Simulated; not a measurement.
C25H3: geometry relaxation (part 2 of 3)

The same run, continued: C25H3 (slab, 28 atoms in the cell); DFT PBE+D3(BJ), scalar-relativistic, plane waves, PAW, no spin polarisation; cutoff 420 eV, 6×6×1 k-mesh, Gaussian smearing of 0.1 eV. The structure derives from an entry of the Crystallography Open Database. The input holds or restrains some coordinates. It belongs to a series of runs on one base structure; here: CH3 put at a hollow C-C site.

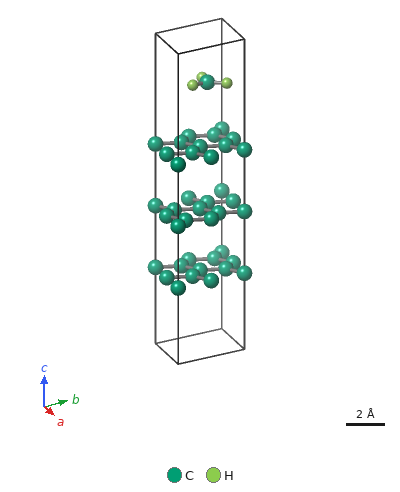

Figure 1. The geometry at step 20 of the log (ball-and-stick view of the cell of the calculation, with the vacuum cut short, seen slightly off an axis).

**Log, continued**
```
SCF iter   1: F=—  HF=-6322.503895 eV  |F-HF|=—  |Δ(HF+E_count)|=         —  Δρ=1.13e-3  dr2=5.04e-3  ethr=7.95e-5  p=-0.064 e·Å  D=-2.10e-2 V/Å  ΔV_dip=0.55 eV  dr2_dipole=3.23e-4  V_vac-E_F(+/−)=4.82/4.27 eV  ⟨swp⟩=2.0  Hψ=1144  notcnv=0  defer=128
efield: sawtooth ramp at fractional position 0.9628 (handed on by an earlier solve), width 0.0400; the density the first Hamiltonian is built on has a dipole p = -0.064 e·Å; the dipole correction subtracts the counter field D = -2.10e-2 V/Å, which shifts the + side's vacuum level by +0.55 eV against the − side's; the planar-averaged density in the ramp window peaks in size at 2.8e-6 e/Å³
preconditioner: auto → LDOS  [metal: Δε(μ)=0.017 eV  Ē_g=14.770 eV  σ=0.100 eV  W_gap=0.09  n_scr=94 (ndim 8)  ℏωp=16.1 eV  f_vac=0.537  D(μ)=11.10/eV (n_scr^D=80)  β→1.0]
SCF iter   2: F=—  HF=-6322.502878 eV  |F-HF|=—  |Δ(HF+E_count)|=   1.02e-3  Δρ=4.77e-4  dr2=2.41e-3  ethr=4.89e-6  p=-0.064 e·Å  D=-2.10e-2 V/Å  ΔV_dip=0.55 eV  dr2_dipole=4.89e-4  V_vac-E_F(+/−)=4.82/4.27 eV  ⟨swp⟩=2.0  Hψ=1098  notcnv=0  defer=139
SCF iter   3: F=—  HF=-6322.502425 eV  |F-HF|=—  |Δ(HF+E_count)|=   4.53e-4  Δρ=6.06e-5  dr2=1.21e-5  ethr=2.34e-6  p=-0.064 e·Å  D=-2.10e-2 V/Å  ΔV_dip=0.55 eV  dr2_dipole=3.48e-11  V_vac-E_F(+/−)=4.82/4.27 eV  ⟨swp⟩=2.0  Hψ=748  notcnv=0  defer=139
SCF iter   4: F=—  HF=-6322.502330 eV  |F-HF|=—  |Δ(HF+E_count)|=   9.47e-5  Δρ=1.80e-5  dr2=3.53e-6  ethr=1.18e-8  p=-0.064 e·Å  D=-2.09e-2 V/Å  ΔV_dip=0.55 eV  dr2_dipole=1.19e-7  V_vac-E_F(+/−)=4.82/4.27 eV  ⟨swp⟩=2.0  Hψ=896  notcnv=0  defer=139
SCF iter   5: F=—  HF=-6322.502330 eV  |F-HF|=—  |Δ(HF+E_count)|=   4.08e-7  Δρ=8.33e-6  dr2=3.84e-7  ethr=3.43e-9  p=-0.064 e·Å  D=-2.10e-2 V/Å  ΔV_dip=0.55 eV  dr2_dipole=1.91e-8  V_vac-E_F(+/−)=4.82/4.27 eV  ⟨swp⟩=2.0  Hψ=748  notcnv=0  defer=139
SCF iter   6: F=—  HF=-6322.502331 eV  |F-HF|=—  |Δ(HF+E_count)|=   6.21e-7  Δρ=7.24e-6  dr2=3.58e-7  ethr=9.71e-11  p=-0.064 e·Å  D=-2.10e-2 V/Å  ΔV_dip=0.55 eV  dr2_dipole=1.51e-8  V_vac-E_F(+/−)=4.82/4.27 eV  ⟨swp⟩=17.1  Hψ=5090  notcnv=0
SCF iter   7: F=—  HF=-6322.502331 eV  |F-HF|=—  |Δ(HF+E_count)|=   8.85e-8  Δρ=5.87e-6  dr2=2.68e-7  ethr=3.48e-10  p=-0.064 e·Å  D=-2.10e-2 V/Å  ΔV_dip=0.55 eV  dr2_dipole=2.54e-8  V_vac-E_F(+/−)=4.82/4.27 eV  ⟨swp⟩=2.4  Hψ=806  notcnv=0
SCF iter   8: F=—  HF=-6322.502331 eV  |F-HF|=—  |Δ(HF+E_count)|=   1.60e-7  Δρ=4.47e-6  dr2=2.10e-7  ethr=2.60e-10  p=-0.064 e·Å  D=-2.10e-2 V/Å  ΔV_dip=0.55 eV  dr2_dipole=3.84e-8  V_vac-E_F(+/−)=4.82/4.27 eV  ⟨swp⟩=2.0  Hψ=779  notcnv=0
SCF iter   9: F=-6322.502331 eV  HF=-6322.502331 eV  |F-HF|=1.42e-7  |Δ(HF+E_count)|=   1.11e-7  Δρ=1.85e-6  dr2=3.79e-8  ethr=9.71e-11  p=-0.064 e·Å  D=-2.10e-2 V/Å  ΔV_dip=0.55 eV  dr2_dipole=5.48e-9  V_vac-E_F(+/−)=4.82/4.27 eV  ⟨swp⟩=11.1  Hψ=4426  notcnv=0
SCF 20 converged in 9 iterations: F = -6322.502331 eV  dr2 = 3.79e-8
relax step  20: F+E_penalty+E_count = -6322.50233150 eV  Δ(F+E_penalty+E_count) = -5.796e-5 eV  max|allowed force component| = 1.933e-2 eV/Å  Δτ_max = 0.0099 Å  (9 SCF iters, accepted)
```

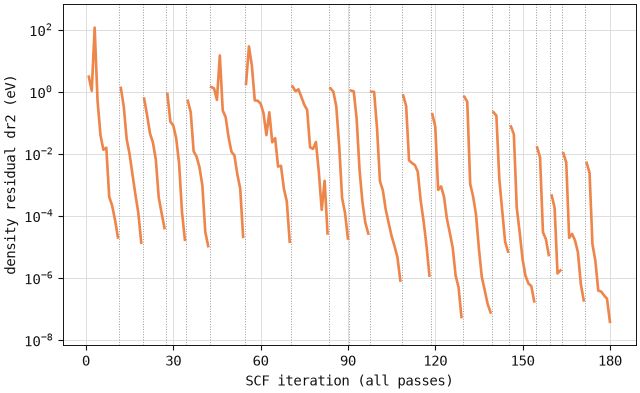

Figure 2. Convergence of the self-consistent field: density residual dr2 against the SCF iteration. The dotted lines part the SCF passes of the relaxation: geometry steps, rejected trials and re-solves on a re-selected basis. The 20 passes take 4 to 16 iterations each, 180 in all.

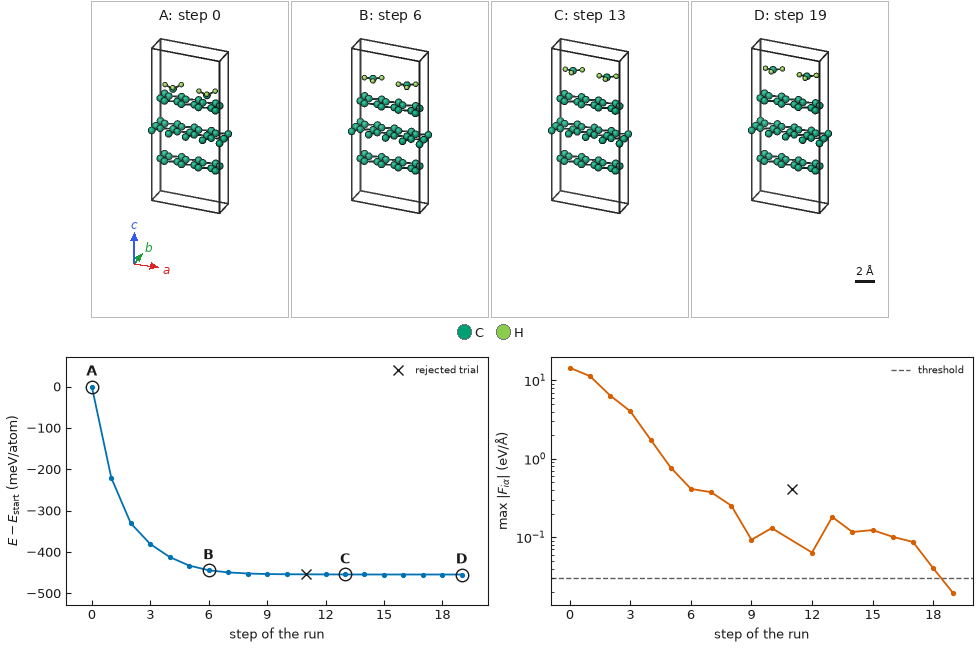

Figure 3. Frames of the restrained relaxation (ball-and-stick view of the 2 × 1 repeat of the cell, with the vacuum cut short (origin shifted), seen slightly off an axis) above the curves, on which the letters mark them (the first geometry is step 0 here and step 1 in the log).

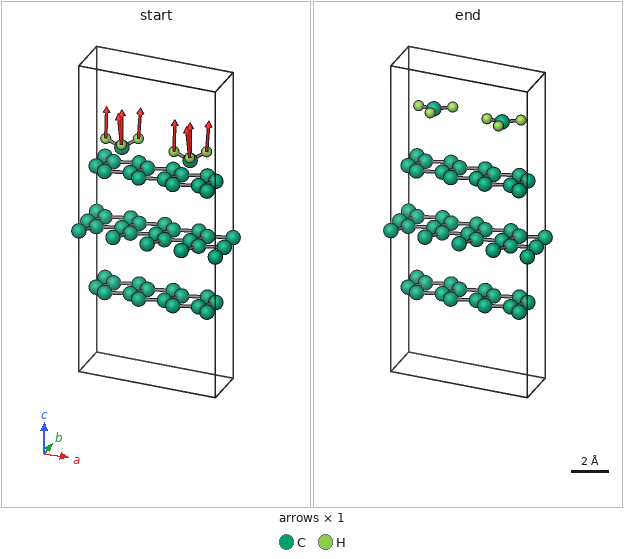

Figure 4. Before (left) and after (right) the restrained relaxation, at one scale (ball-and-stick view of the 2 × 1 repeat of the cell, with the vacuum cut short (origin shifted), seen slightly off an axis). The red arrows give the displacements, at true length. After 19 geometry steps the energy has fallen by 454 meV per atom. The largest force component goes from 14 to 0.019 eV/Å. The line search rejected the trial step at point 11 (counted from 0) and went back. The largest move is that of C25, 2.14 Å. Largest moves by element: C 2.14 Å, H 1.80 Å. The lattice vectors keep their values. Among the contacts that change: C25–H26 1.090 → 1.086 Å. Among the angles that change: H26–C25–H27 108.9° → 120.0°. (Atoms are counted from 1 in the order of the input.)

```
WARN: The output density's exchange-correlation potential varies sharply where the density is thin. Do not read a vacuum level from v_tot or v_xc, or from such a field of the output density. On a cell that repeats whose density bears no net charge and no dipole along the vacuum's axis use v_es (v_loc + v_h of the components); under efield.dipole_correction with no amplitude use v_es + v_field, which holds any external_charges[].barrier, or the levels of the report's work_function block, which leave it out; under a non-zero efield.amplitude the vacuum is tilted and has no level; on a cell that repeats and bears such a dipole with no correction it is tilted too, and efield.dipole_correction with no amplitude gives each side of its ramp a level where efield: is served; in a cell that repeats whose density bears a net charge (total_charge, or a fill off its count) it is curved and has none; of a slab under crystal.periodic whose density bears no net charge use v_es, which has a level on each side, short of where the two are joined; of another it falls or rises all the way out and has none; of a slab beside external_charges read slab_vacuum_level instead, which it has where they leave it neutral. The grid or the basis barely resolves most such structure, and the values can differ between equally converged runs; as a rule a tighter scf.convergence.dr2_threshold does not remove it. Where the density itself ripples (under the LDA too) a higher basis.ecutwfc lessens it. The files hold the spikes' plane waves up to the density's cutoff. Files: v_tot_of_output_density and the like, and their columns of v_z.tsv (output.write_potential); v_xc_of_output_density and the like, and their columns of v_comp_z.tsv (output.write_potential_components). Measured: with its Gaussian average of σ = 0.25 Å subtracted twice, the exchange-correlation potential is over 0.1 eV at 1162 of the grid points where the equally averaged density (valence and model cores) is under 1e-3 e/Å³, and 1.03 eV at the most among them, at an averaged density of 1.0e-3 e/Å³. The input density's (outcome.potential() and, of a run that writes arrays, v_tot and v_xc) is over 0.1 eV, so measured, at 1534 points of its own thin density, 1.03 eV at the most. See output.write_potential in the manual, Limitations
SCF converged after 9 iterations
Free energy (F): -6322.502331 eV
Harris-Foulkes:  -6322.502331 eV  (|F-HF|=1.42e-7)
Internal energy: -6322.446851 eV  (E = F + TS)
E sigma→0 (E₀):  -6322.474591 eV
Entropy (-TS):   -0.055480 eV (-1.981 meV/atom)
Fermi energy:    0.214138 eV
Dipole field:    D = -0.020940 V/Å  (p = -0.063599 e·Å, saw-weighted, corrected)
Work function:   Φ+ = 4.8208 eV   Φ− = 4.2742 eV
Levels:          The Fermi level and band energies are counted from a zero that moves with the ramp; work functions are not
--- Per-component energies (eV) ---
  E_band       = -901.308728
  E_kinetic    = 2310.775319
  E_local      = -71563.566551  (includes V_loc(G=0)·N_el)
  E_nonlocal   = 687.750860
  E_hartree    = 34677.132619
  E_xc         = -1225.171355
  E_vxc        = -1517.966236  (∫ρ·V_xc dr)
  E_paw        = -2485.114887  (= ΣΔE_a)
  E_vpaw       = -171.944818  (= ΣTr[D̂ρ^β])
  E_aug_tail   = -0.003816  (compensation charges beyond the density's cutoff)
  E_efield     = 0.000666  (sawtooth field / dipole correction)
  E_vefield    = -0.591480  (∫n·V_field dr)
  E_ewald      = 31279.090911
  E_disp       = -3.340616  (pairwise vdW)
  E_smearing   = -0.055480  (= −TS)
  E_closure    = -0.000000  (closes the sum)
  Σ components = -6322.502331   (vs F -6322.502331, Δ=0.00e0)
--- Forces (eV/Å), atoms counted from 1 ---
  atom   1  C     -0.00000000    -0.00000000     0.00963224
  atom   2  C      0.00000387     0.00000246     0.00970358
  atom   3  C      0.00000019    -0.00000459     0.00970358
  atom   4  C     -0.00000407     0.00000212     0.00970358
  atom   5  C      0.00000009    -0.00002067    -0.00936051
  atom   6  C     -0.00001794     0.00001026    -0.00936051
  atom   7  C      0.00000000     0.00000000    -0.00932094
  atom   8  C      0.00001785     0.00001041    -0.00936051
  atom   9  C     -0.00000000     0.00000000     0.00032644
  atom  10  C      0.00228392     0.00137247    -0.00038518
  atom  11  C      0.00004664    -0.00266416    -0.00038518
  atom  12  C     -0.00233055     0.00129169    -0.00038518
  atom  13  C      0.00151832     0.00084081    -0.00000768
  atom  14  C     -0.00000000    -0.00000000    -0.00059538
  atom  15  C     -0.00148732     0.00089450    -0.00000768
  atom  16  C     -0.00003100    -0.00173531    -0.00000768
  atom  17  C     -0.00000000    -0.00000000     0.00006879
  atom  18  C      0.01898749     0.00576678    -0.00159679
  atom  19  C     -0.00449957    -0.01932704    -0.00159679
  atom  20  C     -0.01448792     0.01356026    -0.00159679
  atom  21  C     -0.00504050     0.00203392    -0.00053529
  atom  22  C      0.00428168     0.00334824    -0.00053529
  atom  23  C      0.00000000     0.00000000     0.00344512
  atom  24  C      0.00075882    -0.00538216    -0.00053529
  atom  25  C      0.00000000    -0.00000000     0.00248824
  atom  26  H     -0.00553962     0.00885189     0.00012197
  atom  27  H     -0.00489615    -0.00922340     0.00012197
  atom  28  H      0.01043577     0.00037151     0.00012197
  max |Σ_I F_I| component: 1.35e-4 eV/Å
--- Band table (eV; the first three rows and the last of 8) ---
  k-point 0: bands = ["-19.3896", "-19.2894", "-19.1867", "-14.0858", "-14.0851", "-14.0851", "-14.0448", "-14.0420", "-14.0420", "-14.0059", "-14.0025", "-14.0025", "-13.0388", "-13.0388", "-13.0385", "-13.0098", "-13.0098", "-13.0073", "-12.9745", "-12.9745", "-12.9715", "-11.9893", "-8.0232", "-7.3948", "-6.6973", "-6.2136", "-6.2136", "-6.2136", "-6.1890", "-6.1890", "-6.1889", "-6.1654", "-6.1654", "-6.1652", "-5.4626", "-5.4626", "-2.8170", "-2.8170", "-2.7964", "-2.7964", "-2.7836", "-2.7836", "-2.4055", "-2.4013", "-2.4013", "-2.1326", "-2.1236", "-2.1236", "-1.9282", "-1.9226", "-1.9226", "0.0440", "1.7394", "1.7394", "1.7498", "1.8973", "1.8973", "1.9281", "2.2122", "2.2122", "2.2282", "3.4624", "3.8003", "4.7717", "5.3114", "5.5257", "6.6091", "7.2249", "7.4919", "7.4919", "7.4943", "7.6220", "7.6220", "7.6284", "7.7565", "7.7565", "7.7608", "7.8031", "7.8031", "8.4061"]
  k-point 1: bands = ["-19.2246", "-19.1254", "-19.0237", "-15.3834", "-15.3078", "-15.2300", "-14.5072", "-14.5069", "-14.4408", "-14.4396", "-14.3723", "-14.3713", "-12.3984", "-12.3982", "-12.3445", "-12.3441", "-12.2872", "-12.2869", "-11.9740", "-11.5566", "-11.5012", "-11.4437", "-7.8239", "-7.2002", "-6.7009", "-6.7009", "-6.6735", "-6.6733", "-6.6456", "-6.6454", "-6.5074", "-6.0504", "-6.0259", "-6.0025", "-5.5255", "-5.4789", "-3.4712", "-3.4497", "-3.4327", "-3.4308", "-3.1575", "-3.1364", "-3.1210", "-2.9728", "-2.5998", "-2.5956", "-2.5074", "-2.2391", "-2.2301", "-1.9109", "-1.9058", "0.1098", "1.9594", "1.9659", "2.1758", "2.1895", "2.4997", "2.5060", "2.6972", "2.9990", "3.3715", "3.7468", "4.0239", "4.9865", "5.5255", "5.7151", "6.8216", "7.1555", "7.3607", "7.5827", "7.7095", "7.8336", "8.0517", "8.2251", "8.2274", "8.3628", "8.3640", "8.5009", "8.5019", "8.5559"]
  k-point 2: bands = ["-18.7313", "-18.6350", "-18.5364", "-16.7894", "-16.7047", "-16.6177", "-14.9300", "-14.9297", "-14.8576", "-14.8567", "-14.7826", "-14.7819", "-11.9450", "-11.2242", "-11.2239", "-11.1743", "-11.1731", "-11.1217", "-11.1206", "-9.4451", "-9.3990", "-9.3507", "-7.8519", "-7.8519", "-7.8187", "-7.8185", "-7.7839", "-7.7836", "-7.2305", "-6.6234", "-5.9521", "-5.6423", "-5.5752", "-5.5515", "-5.5297", "-5.5097", "-5.1179", "-5.0913", "-5.0647", "-4.9401", "-4.3910", "-3.9540", "-3.9319", "-3.9129", "-3.8017", "-2.8763", "-2.8705", "-2.4309", "-2.4177", "-1.9692", "-1.9613", "0.2120", "2.5047", "2.5072", "2.7467", "2.7515", "3.0157", "3.0181", "4.4701", "4.6907", "4.8465", "5.1329", "5.4574", "5.6107", "6.1093", "6.2370", "6.3806", "7.2919", "7.4382", "7.6465", "7.8375", "7.9508", "8.0239", "8.2792", "8.5162", "8.5929", "8.6387", "8.6704", "8.7052", "8.7925"]
  k-point 7: bands = ["-17.4316", "-17.4313", "-17.4302", "-17.3442", "-17.3432", "-17.3402", "-17.2529", "-17.2523", "-17.2499", "-12.4295", "-12.3789", "-12.3651", "-12.3606", "-12.3468", "-12.2993", "-11.9213", "-10.3476", "-10.3290", "-10.3142", "-7.5561", "-7.5561", "-7.5560", "-7.5326", "-7.5310", "-7.5306", "-7.5098", "-7.5069", "-7.5056", "-6.2030", "-6.2030", "-6.2029", "-6.1815", "-6.1810", "-6.1807", "-6.1630", "-6.1609", "-6.1606", "-5.7555", "-5.7524", "-5.6803", "-5.5963", "-5.5944", "-5.1084", "-5.0775", "-5.0767", "-4.4790", "-4.4664", "-4.4659", "-0.2143", "0.2120", "0.2122", "0.2291", "0.2470", "0.2715", "0.6961", "5.7524", "5.7616", "6.4250", "6.4278", "6.4292", "6.4435", "6.4445", "6.4466", "6.6064", "6.6065", "6.6077", "6.7644", "6.7652", "6.7671", "7.0390", "7.0626", "7.0662", "7.4933", "7.7422", "7.7429", "7.9628", "7.9655", "8.0755", "8.0914", "9.0017"]
--- Relaxed structure (20 steps of the walk, 19 accepted, 0 SCFs on fresh bases) ---
  F+E_penalty+E_count = -6322.50233150 eV   max|allowed force component| = 1.933e-2 eV/Å
  atoms:
    - { symbol: C, position: [4.873746909004475e-18, -1.9825411153328258e-17, 0.3255303829000001] }
    - { symbol: C, position: [2.7755575615628914e-17, 0.49999999999999994, 0.3255303829000001] }
    - { symbol: C, position: [0.5, -1.9825411153328258e-17, 0.3255303829000001] }
    - { symbol: C, position: [0.5, 0.5, 0.3255303829000001] }
    - { symbol: C, position: [0.1666666666666667, 0.33333333333333337, 0.3255303739] }
    - { symbol: C, position: [0.16666666666666669, 0.8333333333333334, 0.3255303739] }
    - { symbol: C, position: [0.6666666666666667, 0.33333333333333337, 0.3255303739] }
    - { symbol: C, position: [0.6666666666666667, 0.8333333333333335, 0.3255303739] }
    - { symbol: C, position: [5.0711334953327466e-18, -1.9825411153328258e-17, 0.45506710392794425] }
    - { symbol: C, position: [-9.66118411599437e-6, 0.49999469971087773, 0.4550747426365123] }
    - { symbol: C, position: [0.5000043608949937, 9.661184115904414e-6, 0.4550747426365123] }
    - { symbol: C, position: [0.5000053002891223, 0.49999563910500633, 0.4550747426365123] }
    - { symbol: C, position: [0.33332663821336267, 0.16666370163884817, 0.4550708665144706] }
    - { symbol: C, position: [0.3333333333333334, 0.6666666666666667, 0.4550749665670601] }
    - { symbol: C, position: [0.8333362983611521, 0.16666293657451445, 0.4550708665144706] }
    - { symbol: C, position: [0.8333370634254853, 0.6666733617866373, 0.4550708665144706] }
    - { symbol: C, position: [5.213015114082847e-18, -1.9825411153328252e-17, 0.584462236085428] }
    - { symbol: C, position: [-5.705449105425364e-5, 0.49997734308360897, 0.5845293236093939] }
    - { symbol: C, position: [0.5000343975746633, 5.70544910541856e-5, 0.5845293236093939] }
    - { symbol: C, position: [0.5000226569163908, 0.49996560242533683, 0.5845293236093939] }
    - { symbol: C, position: [0.16667478133242875, 0.3333253090428263, 0.5845507257410822] }
    - { symbol: C, position: [0.16665052771039762, 0.8333252186675713, 0.5845507257410822] }
    - { symbol: C, position: [0.6666666666666667, 0.33333333333333337, 0.5844764097538752] }
    - { symbol: C, position: [0.6666746909571735, 0.8333494722896022, 0.5845507257410822] }
    - { symbol: C, position: [0.3333333333333334, 0.6666666666666667, 0.707827115246138] }
    - { symbol: H, position: [0.3356511472588498, 0.44761685465413803, 0.7084534424732885] }
    - { symbol: H, position: [0.552383145345862, 0.8880342926047118, 0.7084534424732885] }
    - { symbol: H, position: [0.1119657073952883, 0.6643488527411503, 0.7084534424732885] }
```

A run of the PBE+D3(BJ) relaxation behind this (28 atoms in its input) took 2.1 min of wall time on 4 threads of Intel Xeon 6975P-C (Granite Rapids), with a peak memory of 1.3 GiB. Command: `dft run input.yaml --threads 4 --pin off --max-ram 10240MiB --backend cpu --events-out ev --progress --plain --runs-dir out`. The host was shared with other jobs. The program was a development build.
